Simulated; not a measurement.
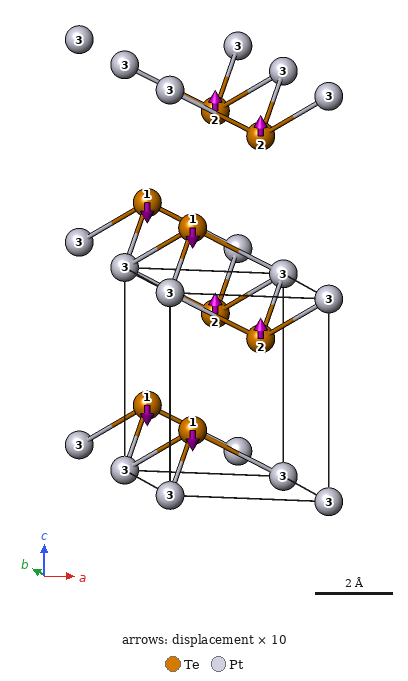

This is a relaxation of solid Te2Pt (set up in P-3m1). The starting structure is drawn; purple arrows show the displacements, 10 times their true length.

Style: ball-and-stick. Shown: the cell of the calculation, repeated 1 × 2 × 2 with one cell outlined, from a free direction.

Case: equal strain along all axes, cell held, atoms relaxed: +6.0 %.

The calculation used DFT PBE+D3(BJ), scalar-relativistic, plane waves, PAW.

Input file:
```yaml
crystal:
  lattice:
    - [4.2965418886, 0.0, 0.0]
    - [-2.1482709443, 3.720914424, 0.0]
    - [0.0, 0.0, 5.3964206118]
  atoms:
    - { symbol: Te, position: [0.3333333333, 0.6666666667, 0.2478512574] }
    - { symbol: Te, position: [0.6666666667, 0.3333333333, 0.7521487426] }
    - { symbol: Pt, position: [0.0, 0.0, 0.0] }
basis:
  ecutwfc: 420
kpoints:
  mp_grid: { grid: [12, 12, 8] }
hamiltonian:
  xc: pbe
  dispersion: d3bj
scf:
  occupations: { method: gaussian, width: 0.1 }
output:
  forces: true
  stress: true
  eigenvalues: true
relax:
  adjacent_minimum: "off"
  f_tol: 0.008
  max_steps: 40
```

What did the optimiser do to the structure, and how much energy did it gain?

The energy falls by 8.0 meV per atom in 2 accepted moves (4 points after the start). Largest force component: 0.43 eV/Å at the start, 0.0017 eV/Å at the end. The line search rejected the trial step at point 1 of the run, counted from 0. 1 step only repeated the SCF at the same geometry. The largest moves, 0.056 Å, are those of Te1 and Te2. Te2 goes along +c. Pt stays in place. The lattice vectors keep their values. Near-neighbour distances that change, for instance: Te1–Pt3 2.818 → 2.792 Å. The space group stays P-3m1 (No. 164). The run took of the order of 2.3 core-minutes on a shared host.
